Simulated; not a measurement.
**Li$_{2}$HfN$_{2}$: density, localisation and related maps**

```
Li Hf N
1.0
     3.24381    0.00000    0.00000
    -1.62190    2.80922    0.00000
     0.00000    0.00000    5.22224
Li Hf N
2 1 2
Direct
  0.66667 0.33333 0.38766
  0.33333 0.66667 0.61234
  0.00000 0.00000 0.00000
  0.66667 0.33333 0.77461
  0.33333 0.66667 0.22539
```

Space group P-3m1; a cell that goes back to a database of computed crystals (as listed there, or changed since), not necessarily the ambient phase; started from the database structure prototype, which need not be the ambient phase; changed on purpose from its base cell (uniaxial z strain -3.7%); computed pressure about 5 GPa in this cell.

Theory: DFT, HSE06, plane waves, PAW.

Core electrons are frozen (PAW), and the valence fields are smoothed inside the atomic spheres.

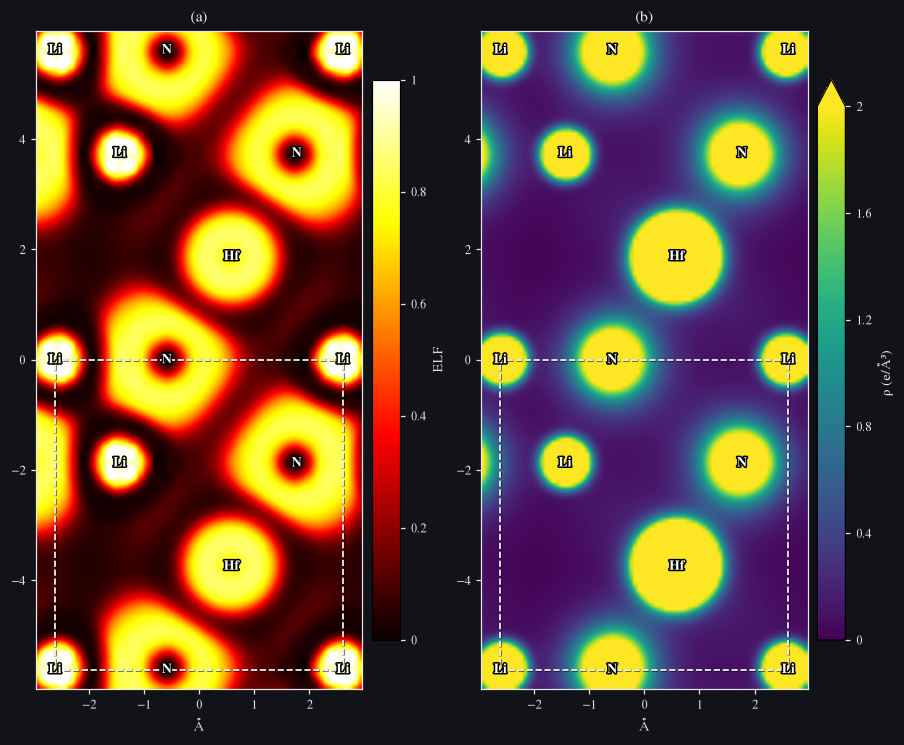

Figure 1. (a) electron localisation function; (b) valence pseudo-density on the (110) plane of the conventional cell.

Question: Describe what can be read from this map.

Answer: Atoms in the plane: Li, Hf and N. Li–N (2.02 Å): the density is about 0.39 e/Å³ at the midpoint; the ELF peaks at about 0.85 in the valence shell of N, 0.8 Å from its nucleus, and falls to about 0 next to Li; an ionic contact with no shared pair. Hf–N (2.21 Å): the density is about 0.61 e/Å³ at the midpoint; the ELF peaks at about 0.80 in the valence shell of N, 0.7 Å from its nucleus, and is about 0.20 at the midpoint; no localised pair shows between them. Between the atoms the lowest density in this plane is 0.03 e/Å³. The features right at Li and Hf lie inside the PAW spheres, where the map follows smoothed inner orbitals and isn't to be read closely.

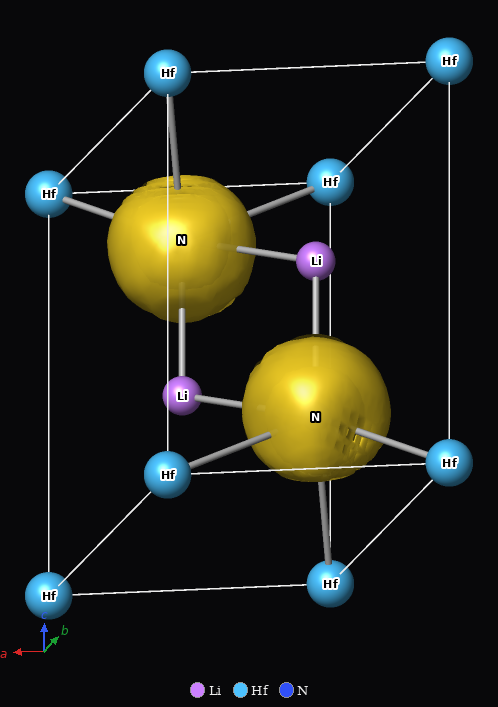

Figure 2. Isosurface of the electron localisation function at 0.8 (yellow), seen at an oblique angle. Only the valence region is drawn (cores and ρ < 0.01 e/Å³ removed). Sticks mark near contacts.

Question: What do the ELF domains correspond to?

Answer: At this value the surface marks out two regions wrapped around N (the valence shell of each), counted in one cell of 5 atoms. Any copies at cell faces, edges or corners count once.

Question: Does the calculation make it a metal, or give it a gap?

Answer: It is gapped, with a Kohn–Sham gap of 3.1 eV at the computed k-points (the band edges may lie off the mesh, which would make the gap smaller).

The HSE06 single point behind this (5 atoms in its input) took 53 s on 4 threads of Arm Neoverse V1, with a peak memory of 1.5 GiB. Launch command: `dft run input.yaml --threads 4 --pin off --max-ram 4608MiB --backend cpu --events-out ev --progress --plain --runs-dir out`. The host was shared, and the program was a development build.
